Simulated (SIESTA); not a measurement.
# A series of single points on Li$_{2}$O

System: Li$_{2}$O (Fm-3m, 3 atoms in the cell).
Method: Kohn-Sham DFT of a periodic cell, PBE, PseudoDojo 0.4 standard, converted to PSML, no spin polarisation (SIESTA 5.4.2).

The 7 runs differ only in the geometry, by an even scaling of the cell at fixed fractional positions. The structure derives from a Materials Project entry.

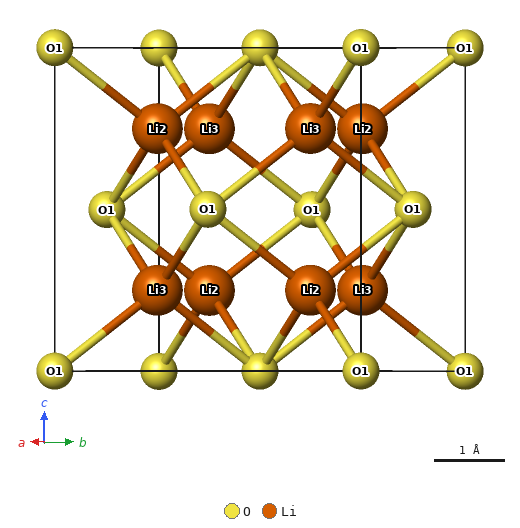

Figure 1. The structure of run 4 (ball-and-stick view of the cell 4 times as large as that of the calculation, set on its symmetry axes, seen at an oblique angle; atoms are numbered from 1 in the order of the input). An atom can appear more than once, as a periodic image.

## Input of run 4
```
SystemName                      Li2O
SystemLabel                     Li2O
NumberOfSpecies                 2
NumberOfAtoms                   3
%block ChemicalSpeciesLabel
  1   8 O
  2   3 Li
%endblock ChemicalSpeciesLabel

LatticeConstant                 1.0 Ang
%block LatticeVectors
     0.0000000000     2.3268543819     2.3268543819
     2.3268543819     0.0000000000     2.3268543819
     2.3268543819     2.3268543819     0.0000000000
%endblock LatticeVectors
AtomicCoordinatesFormat         Fractional
%block AtomicCoordinatesAndAtomicSpecies
     0.0000000000     0.0000000000     0.0000000000  1  O
     0.2500000000     0.2500000000     0.2500000000  2  Li
     0.7500000000     0.7500000000     0.7500000000  2  Li
%endblock AtomicCoordinatesAndAtomicSpecies

%block kgrid.MonkhorstPack
   10   0   0  0.0
    0  10   0  0.0
    0   0  10  0.0
%endblock kgrid.MonkhorstPack
XC.Functional                   GGA
XC.Authors                      PBE
PAO.BasisSize                   DZP
PAO.EnergyShift                 0.003 Ry
Mesh.Cutoff                     800 Ry
OccupationFunction              FD
ElectronicTemperature           0.05 eV
MaxSCFIterations                120
SCF.MustConverge                false
SCF.Mixer.Method                Pulay
SCF.Mixer.Weight                0.25
SCF.Mixer.History               8
SCF.DM.Tolerance                5.0e-05
SCF.H.Tolerance                 1.0e-03 eV
WriteForces                     true
Charge.Mulliken                 end
Charge.Hirshfeld                end
Charge.Voronoi                  end
SaveRho                         true
SaveElectrostaticPotential      true
%block PAO.PolarizationScheme
  Li non-perturbative
%endblock PAO.PolarizationScheme
%block PAO.Basis
  Li 3
  n=1 0 2
    2.782 0.000
  n=2 0 2
    9.500 0.000
  n=2 1 1
    9.500
%endblock PAO.Basis
```

Command:
```bash
siesta < Li2O.fdf > Li2O.out 2>&1
```

Lattice vectors (Å) and fractional positions of run 4:
```
   0.000000    2.326854    2.326854
   2.326854    0.000000    2.326854
   2.326854    2.326854    0.000000
O   0.000000  0.000000  0.000000
Li  0.250000  0.250000  0.250000
Li  0.750000  0.750000  0.750000
```

Run 6 has the same physical settings and fractional positions; its lattice vectors (Å) are:
```
   0.000000    2.357474    2.357474
   2.357474    0.000000    2.357474
   2.357474    2.357474    0.000000
```

## Results, with one run withheld

| run | volume per atom (Å³) | free energy per atom, from the lowest run given (meV) | pressure (GPa) | gap on the mesh (eV) |
| --- | --- | --- | --- | --- |
| 1 | 7.895 | 8.50 | 5.54 | 5.19 |
| 2 | 8.063 | 3.72 | 3.54 | 5.15 |
| 3 | 8.231 | 0.97 | 1.74 | 5.12 |
| 4 | 8.399 | 0.00 | 0.23 | 5.08 |
| 5 | 8.567 | 0.51 | −1.19 | 4.93 |
| 6 | 8.735 | ? | ? | ? |
| 7 | 8.903 | 5.96 | −3.91 | 4.67 |

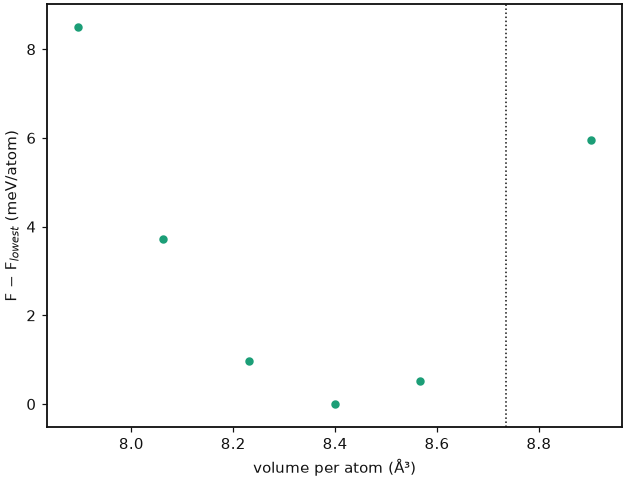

Figure 2. Free energy per atom of the runs given; the dotted line marks run 6.

Fit the runs given and predict run 6.

A cubic polynomial in V^(−2/3) (the Birch–Murnaghan form), fitted to the 6 runs given, misses them by at most 0.05 meV per atom. With x = V^(−2/3) − 0.24331 Å⁻², it reads F = 0.15569 + 254.61 x + 76614 x² − 5697.7 x³ (meV per atom). At run 6 it gives 2.59 meV per atom, and the run itself gives 2.52. The slope of the fit gives a pressure −dF/dV of −2.60 GPa there, and the run prints −2.62 GPa. The fit has its minimum at 8.418 Å³ per atom, where V d²F/dV² gives 75.7 GPa: the bulk modulus at this level, since symmetry fixes the shape and the positions. The gap on the mesh goes, without turning, from 5.19 eV in run 1 to 4.67 eV in run 7; run 6 has 4.80 eV. These are gaps of this functional on this mesh, which can miss the band edges; they aren't the measured gap.

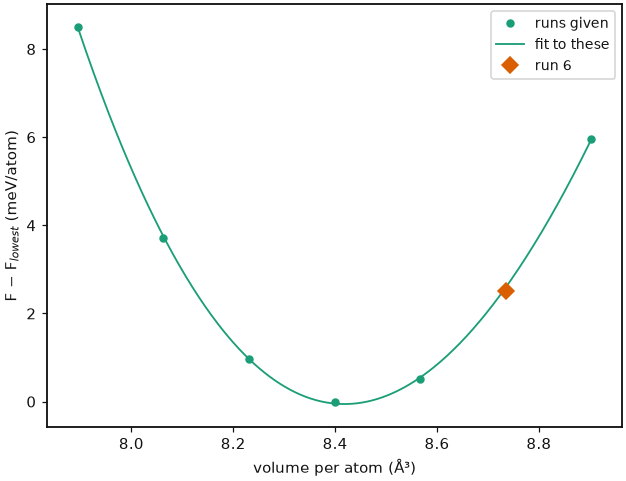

Figure 3. The fit and the withheld run.

## Some lines of the output (run 6)
```
[...]
outcell: Cell volume (Ang**3)        :     26.2042
stepf: Fermi-Dirac step function
siesta: Etot    =      -842.920957
siesta: FreeEng =      -842.920957
        iscf     Eharris(eV)        E_KS(eV)     FreeEng(eV)     dDmax    Ef(eV) dHmax(eV)
siesta: E_KS(eV) =             -845.1243
siesta: E_KS - E_eggbox =      -845.1243
siesta: Etot    =      -845.124332
siesta: FreeEng =      -845.124332
siesta:         Fermi =     -10.143537
siesta: Cell volume =         26.204203 Ang**3
    Orbital volume contribution        =           3.523629 eV
```

Notes: Points of doubt noted for this run: mulliken charges mean little with such far-reaching orbitals. With a small basis of atomic orbitals these values can differ much from converged plane-wave results.

Cost: 7 timed runs behind this (PBE single point; inputs of 3 atoms) needed 58 to 70 s of wall time each (median 66 s), on one thread of Arm Neoverse V1. Launch command of the longest: `siesta Li2O.fdf > Li2O.out 2>&1`. The hosts were shared, so the times are rough.
